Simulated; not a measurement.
Single-point calculation, with input and output: Pt₃Se₅ (part 2 of 2)

Pt₃Se₅ (slab, 16 atoms in the cell); DFT, PBEsol, plane waves, PAW, no spin polarisation; cutoff 420 eV, 9×5×1 k-mesh, Gaussian smearing of 0.1 eV. The structure derives from an entry of the Crystallography Open Database.

Geometry of the input (Å; fractional positions):
```
3.7607  0.0000  0.0000
0.0000  8.1290  0.0000
0.0000  0.0000  24.7424
Pt 0.5000  0.6790  0.3031
Se 0.0000  0.8793  0.3179
Se 0.5000  0.1576  0.3671
Pt 0.0000  0.3579  0.3819
Se 0.5000  0.5582  0.3967
Se 0.0000  0.8366  0.4458
Pt 0.5000  0.0369  0.4606
Se 0.0000  0.2372  0.4754
Se 0.5000  0.5155  0.5246
Pt 0.0000  0.7158  0.5394
Se 0.5000  0.9162  0.5542
Se 0.0000  0.1945  0.6033
Pt 0.5000  0.3948  0.6181
Se 0.0000  0.5951  0.6329
Se 0.5000  0.8734  0.6821
Pt 0.0000  0.0738  0.6969
```

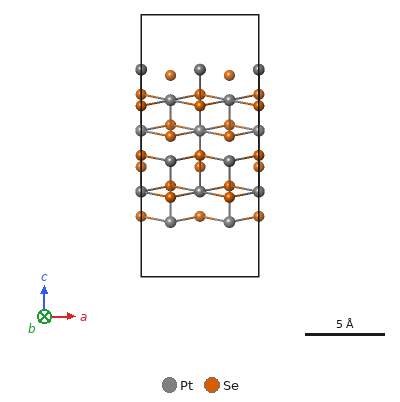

Fig. 1: The structure (ball-and-stick view of the 2 × 1 repeat of the cell, with the vacuum cut short, along the b axis). An atom can appear more than once, as a periodic image.

## The program's output, continued
```
  k-point 0: bands = ["-96.5709", "-96.5708", "-96.0232", "-96.0232", "-95.3135", "-95.3135", "-50.8002", "-50.7990", "-50.7855", "-50.7812", "-50.6728", "-50.6725", "-50.3303", "-50.3303", "-50.2601", "-50.2601", "-50.0613", "-50.0613", "-49.6004", "-49.6004", "-49.5926", "-49.5926", "-49.3773", "-49.3773", "-45.9532", "-45.9518", "-45.9361", "-45.9357", "-45.9349", "-45.9341", "-45.8979", "-45.8978", "-45.8957", "-45.8919", "-45.8919", "-45.8910", "-45.8773", "-45.8773", "-45.8735", "-45.8735",
      "-45.8166", "-45.8166", "-45.8143", "-45.8143", "-45.7671", "-45.7669", "-45.7636", "-45.7625", "-45.7570", "-45.7558", "-45.7472", "-45.7460", "-45.7444", "-45.7439", "-45.5516", "-45.5516", "-45.5495", "-45.5495", "-45.5486", "-45.5486", "-45.5429", "-45.5429", "-45.5420", "-45.5420", "-45.4487", "-45.4487", "-45.4487", "-45.4487", "-45.3340", "-45.3340", "-45.2960", "-45.2960", "-45.2696", "-45.2695", "-12.6208", "-11.8934", "-11.2370", "-11.1836", "-11.1436", "-10.7811",
      "-10.7440", "-10.4683", "-10.1495", "-9.9182", "-3.9914", "-3.9425", "-3.6302", "-3.5889", "-3.3853", "-3.1864", "-3.0879", "-2.8544", "-2.7606", "-2.6967", "-2.6683", "-2.4306", "-1.9511", "-1.8719", "-1.6802", "-1.5057", "-1.3698", "-1.3615", "-1.3168", "-1.1804", "-1.1252", "-1.0732", "-0.9251", "-0.8368", "-0.5879", "-0.5025", "-0.3977", "-0.2995", "-0.2314", "-0.1449", "-0.1130", "-0.0244", "0.1743", "0.1911", "0.3097", "0.4695",
      "0.6009", "0.6120", "0.6387", "0.7965", "1.1121", "1.1934", "1.2604", "1.6314", "1.6899", "1.8148", "2.3173", "2.6309", "2.8244", "3.0124", "3.2870", "3.6208", "3.6337", "3.7287", "3.9092", "4.0601", "4.0894", "4.3364", "4.5826", "4.6569", "4.7757", "5.0890", "6.5245", "6.8641", "7.0152", "7.2420", "7.5174", "7.6192", "7.7264", "7.8776", "8.2965", "8.4497", "8.4499", "8.6519", "8.7106", "8.9202",
      "9.0127"]
  k-point 1: bands = ["-96.5709", "-96.5708", "-96.0232", "-96.0232", "-95.3135", "-95.3135", "-50.8002", "-50.7990", "-50.7855", "-50.7812", "-50.6728", "-50.6725", "-50.3303", "-50.3303", "-50.2601", "-50.2601", "-50.0613", "-50.0613", "-49.6004", "-49.6004", "-49.5927", "-49.5926", "-49.3773", "-49.3773", "-45.9532", "-45.9518", "-45.9361", "-45.9357", "-45.9349", "-45.9341", "-45.8979", "-45.8978", "-45.8957", "-45.8919", "-45.8919", "-45.8910", "-45.8773", "-45.8773", "-45.8735", "-45.8735",
      "-45.8166", "-45.8166", "-45.8143", "-45.8143", "-45.7671", "-45.7669", "-45.7636", "-45.7625", "-45.7570", "-45.7558", "-45.7472", "-45.7460", "-45.7444", "-45.7439", "-45.5516", "-45.5516", "-45.5495", "-45.5495", "-45.5486", "-45.5486", "-45.5429", "-45.5429", "-45.5420", "-45.5420", "-45.4487", "-45.4487", "-45.4487", "-45.4487", "-45.3340", "-45.3340", "-45.2960", "-45.2960", "-45.2696", "-45.2695", "-12.5562", "-11.8734", "-11.6000", "-11.1847", "-10.9925", "-10.7927",
      "-10.6780", "-10.3965", "-10.1091", "-9.9219", "-4.2086", "-3.8873", "-3.5880", "-3.4737", "-3.3607", "-3.1728", "-3.0930", "-2.9358", "-2.7919", "-2.7266", "-2.6596", "-2.4795", "-2.0710", "-1.8388", "-1.7059", "-1.4606", "-1.3745", "-1.3739", "-1.3577", "-1.2263", "-1.0796", "-1.0594", "-0.9078", "-0.7310", "-0.5824", "-0.4939", "-0.4208", "-0.3106", "-0.2431", "-0.0874", "-0.0827", "0.1218", "0.1780", "0.2661", "0.3539", "0.4562",
      "0.5884", "0.6147", "0.7834", "0.9862", "1.0974", "1.1115", "1.5086", "1.5173", "1.6508", "1.6582", "2.1031", "2.5021", "2.6876", "2.9314", "3.0290", "3.4164", "3.5131", "3.9339", "3.9550", "3.9896", "4.2995", "4.4478", "4.5579", "4.7660", "4.9235", "5.0877", "6.6290", "6.7991", "7.0002", "7.4855", "7.5601", "7.6517", "7.8884", "8.0122", "8.2482", "8.2897", "8.4694", "8.5114", "8.7412", "8.9421",
      "9.2076"]
  k-point 2: bands = ["-96.5709", "-96.5708", "-96.0232", "-96.0232", "-95.3135", "-95.3135", "-50.8002", "-50.7990", "-50.7855", "-50.7812", "-50.6728", "-50.6725", "-50.3303", "-50.3303", "-50.2601", "-50.2601", "-50.0613", "-50.0613", "-49.6004", "-49.6004", "-49.5926", "-49.5926", "-49.3773", "-49.3773", "-45.9532", "-45.9518", "-45.9361", "-45.9357", "-45.9349", "-45.9341", "-45.8979", "-45.8978", "-45.8957", "-45.8919", "-45.8919", "-45.8910", "-45.8773", "-45.8773", "-45.8735", "-45.8735",
      "-45.8166", "-45.8166", "-45.8143", "-45.8143", "-45.7671", "-45.7669", "-45.7636", "-45.7625", "-45.7570", "-45.7558", "-45.7472", "-45.7460", "-45.7444", "-45.7439", "-45.5516", "-45.5516", "-45.5495", "-45.5495", "-45.5486", "-45.5486", "-45.5429", "-45.5429", "-45.5420", "-45.5420", "-45.4487", "-45.4487", "-45.4487", "-45.4487", "-45.3340", "-45.3340", "-45.2960", "-45.2960", "-45.2696", "-45.2695", "-12.3694", "-12.0721", "-11.6596", "-11.3698", "-11.0131", "-10.7261",
      "-10.5606", "-10.3077", "-10.0439", "-9.9256", "-4.4654", "-3.7992", "-3.4471", "-3.3398", "-3.3111", "-3.1164", "-3.1069", "-3.0203", "-2.8439", "-2.8331", "-2.7878", "-2.7300", "-1.9761", "-1.9194", "-1.6737", "-1.4582", "-1.4296", "-1.3716", "-1.3669", "-1.1885", "-1.0537", "-1.0168", "-0.9063", "-0.6090", "-0.5715", "-0.4718", "-0.3775", "-0.3343", "-0.2757", "-0.1297", "0.0634", "0.1794", "0.2140", "0.2537", "0.4138", "0.6466",
      "0.6471", "0.7754", "1.0534", "1.0631", "1.2894", "1.3191", "1.3390", "1.3714", "1.4637", "1.7244", "1.8938", "2.0741", "2.1788", "2.7720", "2.9826", "3.2876", "3.3640", "3.8908", "4.0817", "4.0971", "4.1501", "4.5424", "4.6937", "5.0036", "5.1017", "5.1397", "6.6791", "6.9572", "7.3639", "7.5250", "7.6212", "7.6897", "7.8899", "7.9469", "8.1670", "8.3186", "8.3911", "8.5946", "8.7066", "8.9868",
      "9.0586"]
  k-point 14: bands = ["-96.5708", "-96.5708", "-96.0231", "-96.0231", "-95.3134", "-95.3134", "-50.8055", "-50.8053", "-50.7834", "-50.7826", "-50.6724", "-50.6723", "-50.3360", "-50.3360", "-50.2600", "-50.2599", "-50.0609", "-50.0609", "-49.6001", "-49.6001", "-49.5978", "-49.5977", "-49.3770", "-49.3770", "-45.9524", "-45.9521", "-45.9361", "-45.9360", "-45.9345", "-45.9344", "-45.8977", "-45.8977", "-45.8947", "-45.8940", "-45.8909", "-45.8908", "-45.8775", "-45.8775", "-45.8733", "-45.8733",
      "-45.8170", "-45.8170", "-45.8140", "-45.8140", "-45.7668", "-45.7668", "-45.7633", "-45.7631", "-45.7564", "-45.7562", "-45.7471", "-45.7469", "-45.7438", "-45.7437", "-45.5514", "-45.5514", "-45.5498", "-45.5498", "-45.5484", "-45.5484", "-45.5430", "-45.5430", "-45.5418", "-45.5418", "-45.4492", "-45.4492", "-45.4484", "-45.4484", "-45.3341", "-45.3341", "-45.2960", "-45.2960", "-45.2693", "-45.2693", "-11.2758", "-11.1823", "-10.9585", "-10.8947", "-10.7618", "-10.6901",
      "-10.6181", "-10.5565", "-9.9812", "-9.9516", "-4.2722", "-4.2106", "-3.8983", "-3.8439", "-3.4333", "-3.2874", "-2.9471", "-2.8809", "-2.8167", "-2.7108", "-2.5103", "-2.4052", "-2.1594", "-1.8761", "-1.7963", "-1.7267", "-1.6113", "-1.4687", "-1.3490", "-1.3001", "-1.1466", "-1.1185", "-1.0563", "-0.9624", "-0.6975", "-0.6534", "-0.4697", "-0.4180", "-0.3363", "-0.2707", "-0.2138", "-0.1704", "-0.1084", "0.0199", "0.0857", "0.1117",
      "0.1911", "0.2330", "0.3831", "0.4621", "0.6274", "0.6637", "0.7267", "0.7407", "0.9132", "0.9611", "1.5747", "1.6544", "2.2616", "2.3502", "2.4636", "2.5161", "3.1905", "3.3093", "3.6914", "3.7282", "4.0958", "4.5261", "4.5643", "4.6877", "5.2944", "5.3624", "6.7632", "6.7739", "7.5526", "7.9214", "8.3668", "8.3956", "8.5972", "8.6652", "8.9565", "9.1083", "9.3010", "9.4523", "9.6008", "9.8180",
      "9.9995"]
```

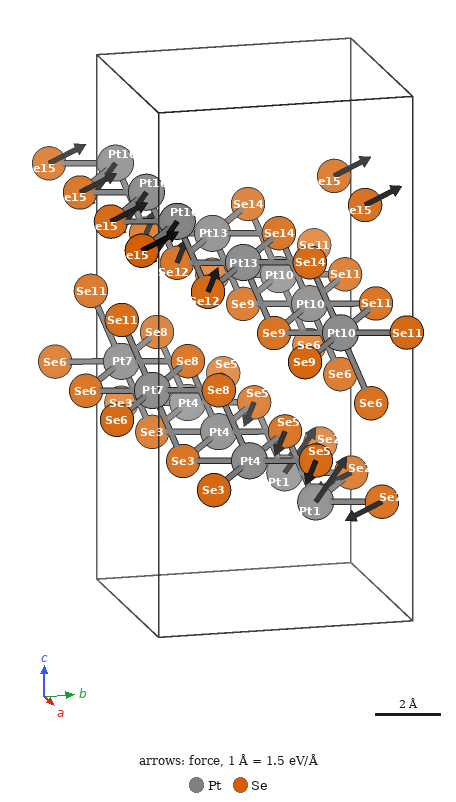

Fig. 2: Forces on the atoms as black arrows (ball-and-stick view of the 2 × 1 repeat of the cell, with the vacuum cut short, seen slightly off an axis; bonded neighbours outside the cell are drawn too; atoms are numbered from 1 in the order of the input); the smallest are left out. The largest act on Pt1, Pt16 (2.57 eV/Å); Se2, Se15 (1.96 eV/Å); Se5, Se12 (1.26 eV/Å). The geometry is not a stationary point of this energy.

## Results in brief

```csv
quantity,value
outcome,converged
electrons treated,268
free energy,−128545.2236 eV
Fermi energy,2.596 eV
gap on the k-point mesh,none (metallic)
largest force (length of the vector),2.568 eV/Å
hardware,"2 threads of Intel Xeon @ 2.50GHz (Skylake/Cascade Lake), 189 GiB of memory available, shared host"
wall time,2.6 min (CPU time 5 min)
peak memory,2.3 GiB
```

## Remarks

Settings noted for this run: scf.convergence.dr2_threshold set to 1e-06. Warnings of the run: the SCF threshold is loose for the printed forces; the SCF threshold is looser than advised for the printed stress. Spin–orbit coupling is left out, which matters for Pt.
